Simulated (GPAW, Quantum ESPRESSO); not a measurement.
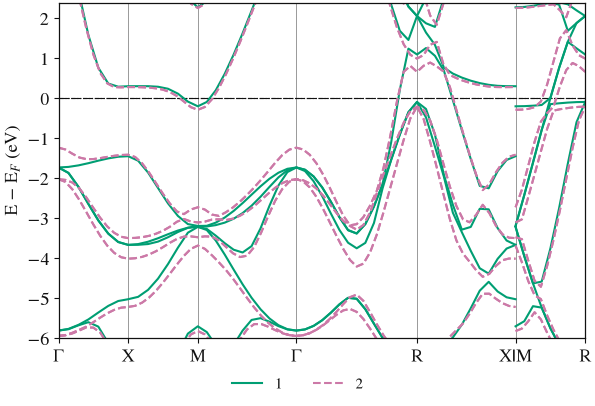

Band structures of CsCl-type IrAl, space group Pm-3m (No. 221), 2 atoms in the cell (cubic a = 2.995 Å), by two methods on the same cell. Each is counted from its own Fermi level.

### Which curve is which? The methods: PBEsol (Quantum ESPRESSO), PBEsol+SOC (GPAW).

1 is PBEsol (Quantum ESPRESSO); 2 is PBEsol+SOC (GPAW). PBEsol (Quantum ESPRESSO) gives a metal and PBEsol+SOC (GPAW) gives a metal. Spin-orbit coupling splits levels that are degenerate without it.

Settings. PBEsol (Quantum ESPRESSO): PseudoDojo 0.4.1 SR PBE standard, no spin polarisation, no spin-orbit coupling, 9×9×9 k mesh, 925 eV cutoff, Fermi-Dirac smearing of 0.05 eV (Quantum ESPRESSO 7.5). PBEsol+SOC (GPAW): PAW data sets generated in the run's folder for this functional, spin-orbit coupling, no magnetisation, 9×9×9 k mesh, 600 eV cutoff, Fermi-Dirac smearing of 0.05 eV (GPAW 26.7.0).

The two runs differ in program as well. The cell comes from a database of computed structures, and whether it is the stable form of this composition wasn't checked. PBEsol+SOC (GPAW): spin-orbit coupling was added after a scalar SCF, so levels and gaps hold it while energy, forces, pressure and moments don't. PBEsol+SOC (GPAW): this program's spin-orbit splittings come out too wide for heavy elements. PBEsol (Quantum ESPRESSO): the potentials were made for another functional.

Wall time with 2 atoms in the input: PBEsol band structure in Quantum ESPRESSO, 42 s on one thread of Arm Neoverse V1. The hosts were shared with other jobs, which can slow a run.
